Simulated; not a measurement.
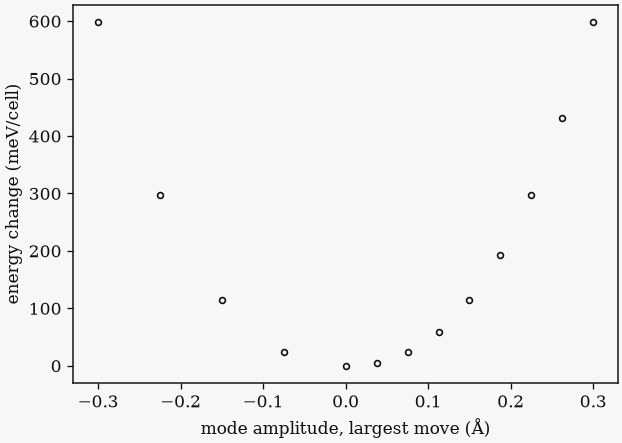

The plot gives the computed energy change against mode amplitude for P, space group Cmce (No. 64).

Structure:
```xyz
4
Lattice="1.6552 -5.6427 0.0000 1.6552 5.6427 0.0000 0.0000 0.0000 4.5578" Properties=species:S:1:pos:R:3 pbc="T T T"
P     1.6552    4.5811    4.1645
P     1.6552   -1.0616    2.6721
P     1.6552   -4.5811    0.3932
P     1.6552    1.0616    1.8856
```

Displacement pattern for amplitude 1 (x, y, z for each atom, in the order of the cell):
| atom | x | y | z |
| --- | --- | --- | --- |
| P1 | 0.00 | 1.00 | 0.00 |
| P2 | 0.00 | −1.00 | 0.00 |
| P3 | 0.00 | 1.00 | 0.00 |
| P4 | 0.00 | −1.00 | 0.00 |

How it was computed, with an electronic-structure code: a normal mode of the cell frozen into a crystal at growing amplitude, by plane-wave density functional theory with PAW datasets, free energies less that of the undisturbed cell, pressure positive in compression; scalar-relativistic. Level: PBE, no spin polarisation.

- wave cutoff: 420 eV
- k mesh: 10×10×8
- occupations: Gaussian
- smearing width: 0.03 eV
- k shift: (0, 0, 0) (mesh steps)
- start: relaxed

The points at mode amplitude −0.225, −0.075, 0.15 and 0.3 follow from computed ones by symmetry.

From this curve and the settings, what does the calculation give for the force along the mode, pressure and gap on the k mesh at the same points?

The force along the mode falls from 4.87 eV/Å at mode amplitude −0.3000 Å to −4.87 eV/Å at 0.3000 Å, and changes sign near 0.000 Å. The pressure goes from −2.776 GPa at mode amplitude −0.3000 Å to −2.776 GPa at 0.3000 Å, not monotonically, with a high of 0.008 GPa at 0.0000 Å. The gap on the k mesh stays open and runs from 0.475 eV at mode amplitude −0.3000 Å to 0.475 eV at 0.3000 Å, with its largest value, 1.012 eV, at 0.1875 Å, with its least value, 0.122 eV, at 0.0000 Å.

```json
{"mode amplitude, largest move (Å)": "-0.3000", "force along the mode (eV/Å)": "4.87", "pressure (GPa)": "-2.776", "gap on the k mesh (eV)": "0.475"}
{"mode amplitude, largest move (Å)": "-0.2250", "force along the mode (eV/Å)": "3.19", "pressure (GPa)": "-1.731", "gap on the k mesh (eV)": "0.857"}
{"mode amplitude, largest move (Å)": "-0.1500", "force along the mode (eV/Å)": "1.76", "pressure (GPa)": "-0.841", "gap on the k mesh (eV)": "0.995"}
{"mode amplitude, largest move (Å)": "-0.0750", "force along the mode (eV/Å)": "0.70", "pressure (GPa)": "-0.231", "gap on the k mesh (eV)": "0.678"}
{"mode amplitude, largest move (Å)": "0.0000", "force along the mode (eV/Å)": "0.00", "pressure (GPa)": "0.008", "gap on the k mesh (eV)": "0.122"}
{"mode amplitude, largest move (Å)": "0.0375", "force along the mode (eV/Å)": "-0.31", "pressure (GPa)": "-0.059", "gap on the k mesh (eV)": "0.371"}
{"mode amplitude, largest move (Å)": "0.0750", "force along the mode (eV/Å)": "-0.70", "pressure (GPa)": "-0.231", "gap on the k mesh (eV)": "0.678"}
{"mode amplitude, largest move (Å)": "0.1125", "force along the mode (eV/Å)": "-1.18", "pressure (GPa)": "-0.495", "gap on the k mesh (eV)": "0.843"}
{"mode amplitude, largest move (Å)": "0.1500", "force along the mode (eV/Å)": "-1.76", "pressure (GPa)": "-0.841", "gap on the k mesh (eV)": "0.995"}
{"mode amplitude, largest move (Å)": "0.1875", "force along the mode (eV/Å)": "-2.43", "pressure (GPa)": "-1.258", "gap on the k mesh (eV)": "1.012"}
{"mode amplitude, largest move (Å)": "0.2250", "force along the mode (eV/Å)": "-3.19", "pressure (GPa)": "-1.731", "gap on the k mesh (eV)": "0.857"}
{"mode amplitude, largest move (Å)": "0.2625", "force along the mode (eV/Å)": "-4.01", "pressure (GPa)": "-2.243", "gap on the k mesh (eV)": "0.676"}
{"mode amplitude, largest move (Å)": "0.3000", "force along the mode (eV/Å)": "-4.87", "pressure (GPa)": "-2.776", "gap on the k mesh (eV)": "0.475"}
```

Time and hardware: 9 of the runs behind this (PBE single point; inputs of 4 atoms) took 11 to 23 s of wall time each (median 21 s), on 2 threads of AMD EPYC (Zen 3). Launch command: `dft run input.yaml --threads 2 --pin off --max-ram 5120MiB --backend cpu --events-out ev --progress --plain --runs-dir out`. The hosts were shared with other jobs. The program was a development build.
